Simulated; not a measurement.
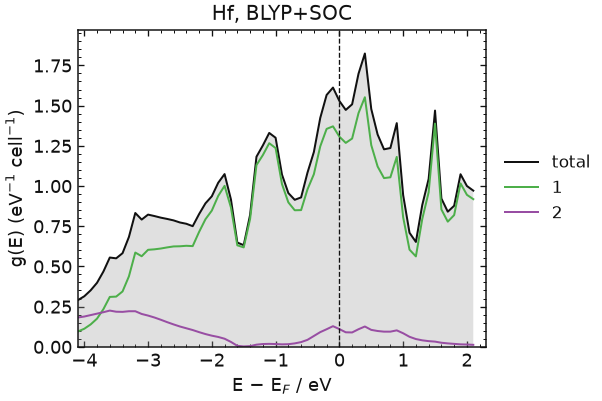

Density of states. Energies are counted from the Fermi level. The partial curves are projected on Löwdin-orthogonalised atomic shells.

Calculation on fcc Hf, space group Fm-3m (No. 225), 1 atom in the primitive cell; cubic a = 4.440 Å.

BLYP, built-in PAW, spin-orbit coupling, no magnetisation, 10×10×10 k mesh in the self-consistent step, 420 eV cutoff, cold smearing of 0.1 eV.

> The numbered curves are projections. Which is which? The candidates: Hf d, Hf s.

1 is Hf d; 2 is Hf s.

> What is the density of states at the Fermi level?

It is a metal. The density of states at the Fermi level is about 1.5 per eV and cell (mean within 0.25 eV).

The density of states comes from the program's own step for it, whose mesh and broadening can differ from those of the self-consistent step. The PAW data sets were made with another functional. The cell is at 6 GPa in this functional. This isn't the form of Hf at room conditions, which is hcp.

Run time: the run behind this needed 15 s (wall time) on one thread of AMD EPYC 7B13 (Zen 3), with a peak memory of 0.49 GiB. The host was shared with other jobs. The program was a development build.
